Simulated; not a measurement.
Here is a crystal structure:

```xyz
4
Lattice="2.7797 0.0000 0.0000 0.0000 2.7797 0.0000 0.0000 0.0000 7.8310" Properties=species:S:1:pos:R:3 pbc="T T T"
Al    0.0000    0.0000    3.9155
Al    1.3898    1.3898    1.7311
Al    1.3898    1.3898    6.1000
Cu    0.0000    0.0000    0.0000
```

### What would you see if this were drawn?

The formula is Al3Cu. Symmetry: P4/mmm (No. 123), primitive tetragonal lattice. In the cell are 3 Al, 1 Cu, which makes 1 formula unit. Neighbours within bonding distance: Al 12 and Cu 12.

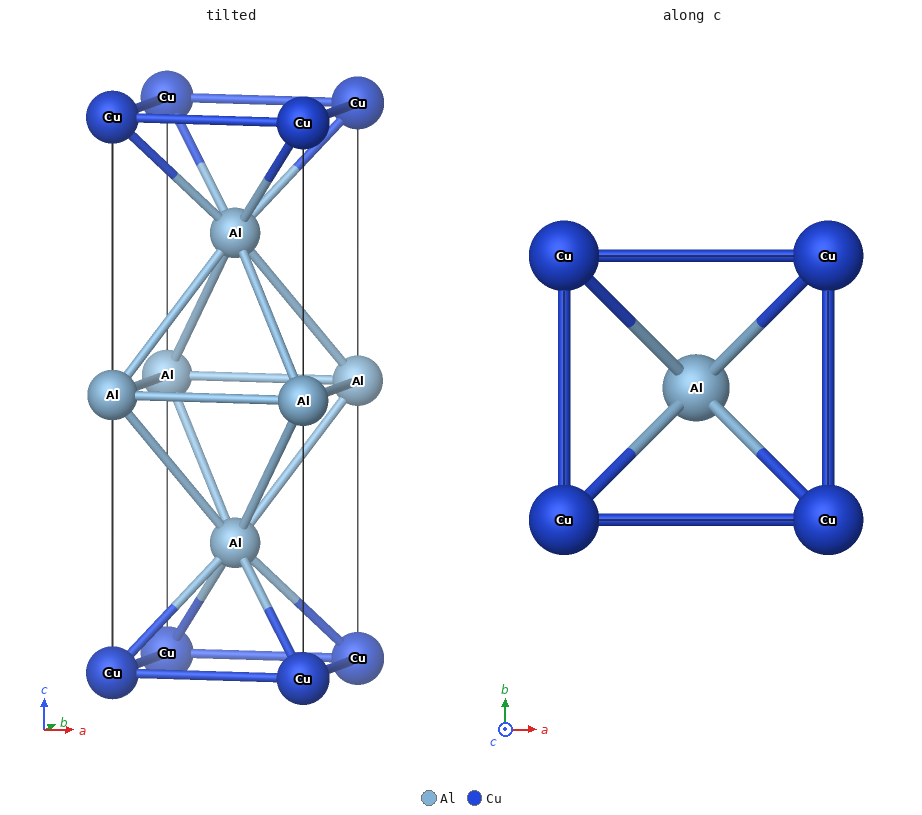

A ball-and-stick rendering, viewed slightly off an axis and along the c axis. The edges of the conventional unit cell are marked.

The structure was taken from a structure listed in the Materials Project. Later steps of the study changed the cell or its atoms. The atoms were relaxed in a fixed cell with DFT PBEsol, scalar-relativistic, plane waves, PAW.

Timing: the PBEsol relaxation behind this (4 atoms in its input) took 29 s (wall time) on one thread of Arm Neoverse V2, with a peak memory of 0.52 GiB. The host was shared, so the time is rough. The program was a development build.
